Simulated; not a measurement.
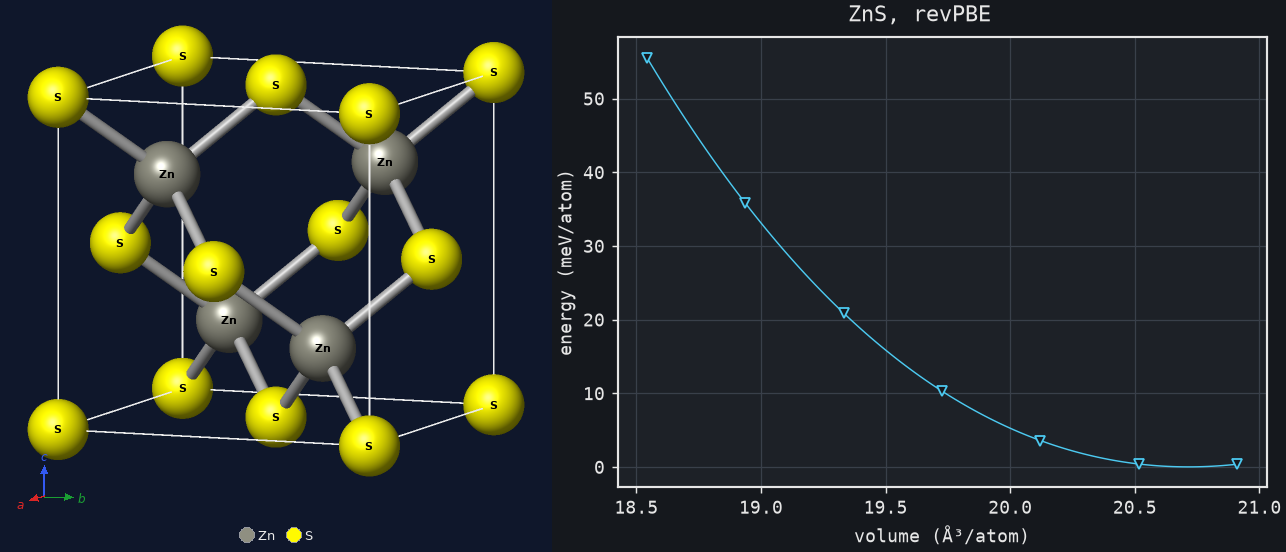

Plotted: energy against volume for ZnS, space group F-43m (No. 216). The conventional cell is drawn beside the plot.

The given structure:
```
Zn S
1.0
     0.00000    2.70200    2.70200
     2.70200    0.00000    2.70200
     2.70200    2.70200    0.00000
Zn S
1 1
Direct
  0.75000 0.75000 0.75000
  0.00000 0.00000 0.00000
```

Computed with an electronic-structure code: plane-wave DFT, no spin polarisation; energies at scaled volumes of the given cell, shape and fractions fixed, counted from the fit's minimum, third-order Birch-Murnaghan fit. Level: revPBE.

```csv
setting,value
k mesh,9×9×9
occupations,Fermi–Dirac
smearing width,0.05 eV
potentials,built-in PAW
wave cutoff,420 eV
density cutoff,1680 eV
```

This calculation gives: equilibrium volume 20.71 Å³/atom and bulk modulus 63.9 GPa.

Now the level changes from revPBE to PBE. What happens?

The equilibrium volume falls from 20.71 to 20.16 Å³/atom (−2.7 %) and the bulk modulus rises from 63.9 to 69.5 GPa (+8.8 %).

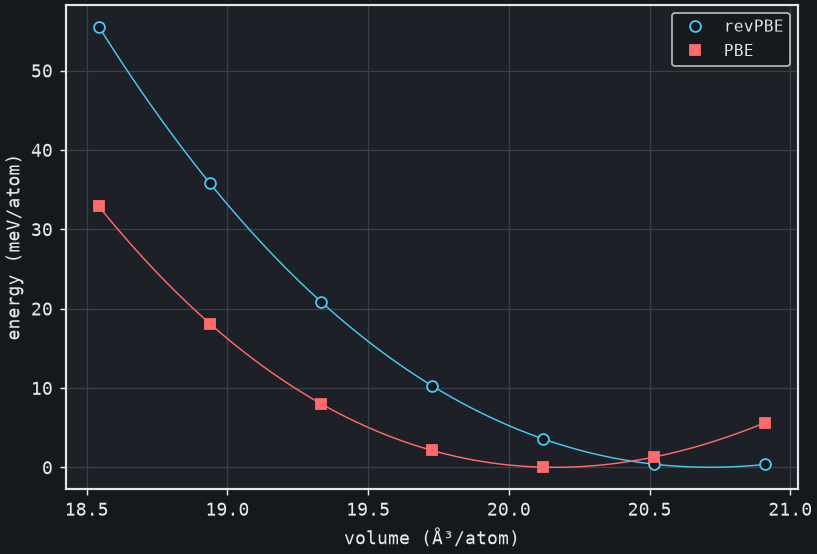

The two results together.

For revPBE, limits of the calculation: the functional was run on potentials made for another functional.

V0 and the bulk modulus come from third-order Birch–Murnaghan fits.

Wall time of the runs with 2 atoms in the input: PBE single point (7 runs), 0.85 to 1.2 s each; revPBE single point (7 runs), 0.88 to 1.1 s each; PBE equation of state, 6.6 s; revPBE equation of state, 6.7 s. They ran on 2 threads of Arm Neoverse V2. The times give a sense of scale, and aren't a controlled comparison. The hosts were shared, so the times are rough. The program was a development build.
